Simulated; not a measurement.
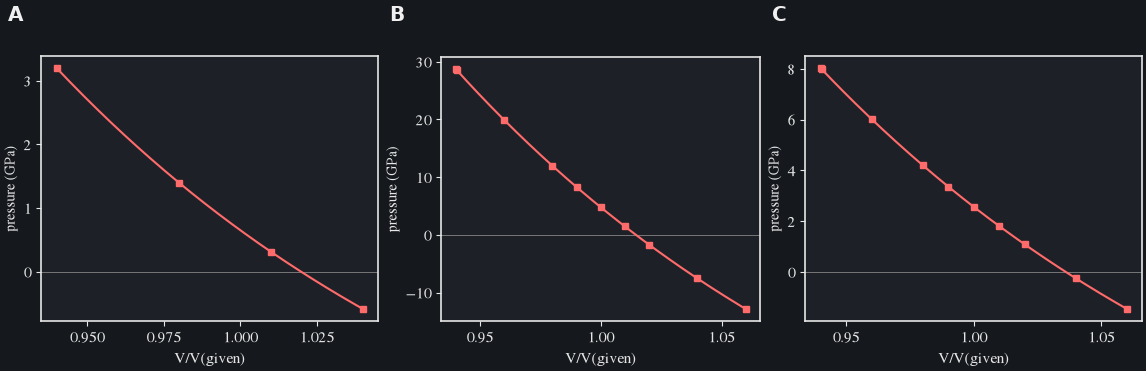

Each panel shows the pressure against V/V(given) for one of these solids: AgI, P4/nmm (No. 129), 31.5 Å³/atom; AlAs, F-43m (No. 216), 22.7 Å³/atom; TaC, Fm-3m (No. 225), 11.0 Å³/atom.

Computed with an electronic-structure code: periodic Kohn-Sham DFT of a crystal at fixed atoms, scaled to the stated factor times the given cell; pressure positive in compression, energy less spherical unpolarised free atoms. Level: PBE.

### Match the panels to the solids.

A is AgI (pressure from −0.585 GPa to 3.198 GPa); B is TaC (pressure from −12.9 GPa to 28.7 GPa); C is AlAs (pressure from −1.456 GPa to 8.030 GPa).

For AgI, limits of the calculation: field gradient without spin-orbit coupling on heavy atoms; no spin-orbit coupling on heavy atoms; the atomic fractions, and in a volume scan the shape, are frozen while scaling, which makes layered, chain and framework solids too stiff.

For TaC, limits of the calculation: no spin-orbit coupling on heavy atoms.

Time and hardware: 24 timed runs behind this (inputs of 2 to 4 atoms) took 3.3 to 22 s of wall time each (median 5.8 s), on one thread of various AMD EPYC, Arm Neoverse and Intel Xeon processors. The hosts were shared, so the times are rough. The program was a development build.
